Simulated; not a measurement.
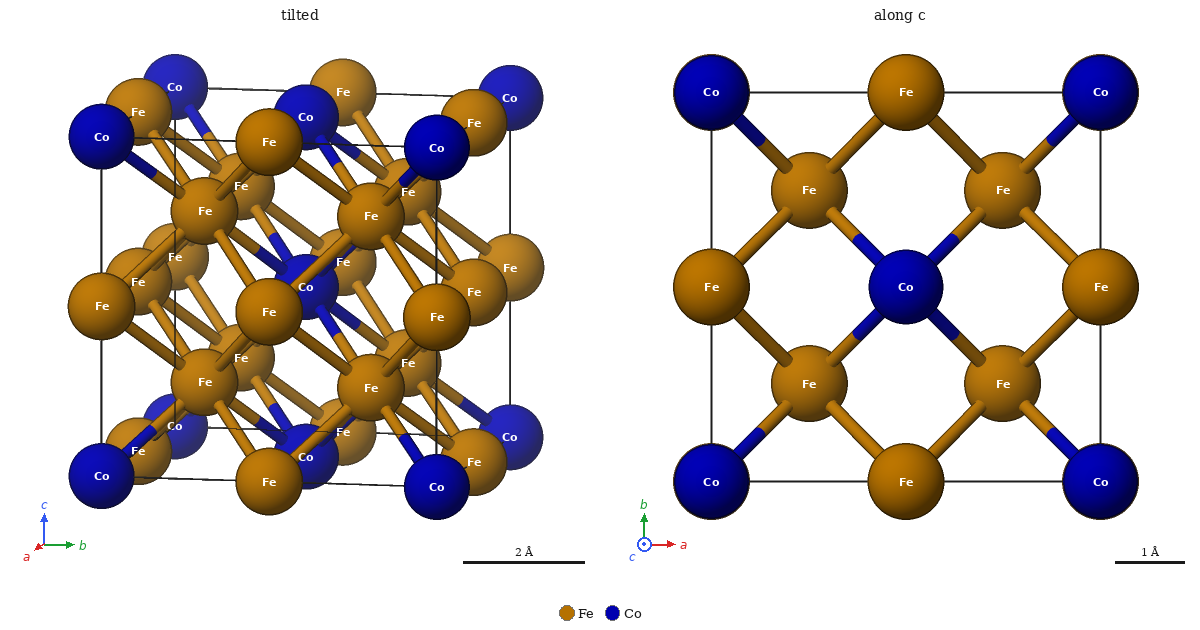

View slightly off an axis and along the c axis, drawn as a ball-and-stick model. The wireframe shows the conventional unit cell. Cell: a = 5.69 Å, b = 5.69 Å, c = 5.69 Å, α = 90.00°, β = 90.00°, γ = 90.00°.

Provenance: a structure listed in the Materials Project. Earlier steps of the study, as a rule a relaxation of our own, may have changed the cell and positions, so they can lie some per cent off the listed ones. An electronic-structure calculation with the program was run on it.

Characterise what is shown.

Answer. Chemical formula Fe13Co3. Space group: P4/mmm (No. 123). Lattice: primitive tetragonal. The cell comprises 1 formula unit: 13 Fe, 3 Co. Co is coordinated by eight Fe in a cubic arrangement at about 2.4 Å. Not all metal-metal contacts are counted. Counting atoms within bonding range gives coordination numbers of Fe 8. Not all metal-metal contacts are counted. The bonds build a three-dimensional framework.

Results below were computed with DFT PBEsol, scalar-relativistic, plane waves, PAW; the settings were 420 eV cutoff, k-grid 6×6×6, Gaussian smearing of 0.1 eV, collinear spins.

Which atoms carry magnetic moments in this run, and how do they order?

Answer. The state reached is ferromagnetic. Sizes: Fe 2.3 to 2.6 μB and Co 1.8 μB; net moment 37.0 μB in the run's cell of 16 atoms.

Is it conducting or gapped at this level?

Answer. A metal: bands cross the Fermi level.

Does the calculation find this structure at rest?

Answer. No. The largest force is 0.20 eV/Å, on Fe. The pressure is -9.1 GPa, so the cell would contract.

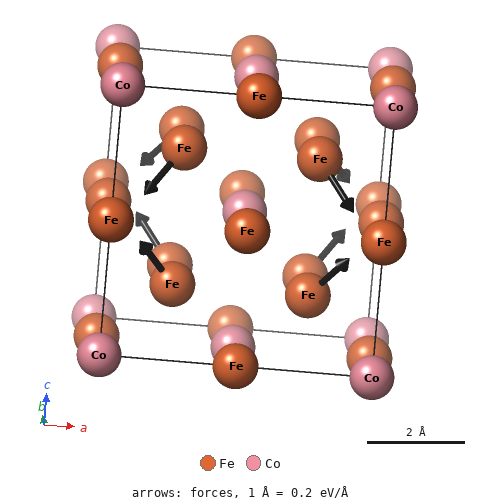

The forces as arrows. The run's cell of 16 atoms is drawn.

Time and hardware: the PBEsol single point behind this (16 atoms in its input) took 56 s of wall time on 4 threads of Intel Xeon 6975P-C (Granite Rapids), with a peak memory of 2.4 GiB. The command was `dft run input.yaml --threads 4 --pin off --max-ram 10240MiB --backend cpu --events-out ev --progress --plain --runs-dir out`. The host was shared, so the time is rough. The program was a development build.
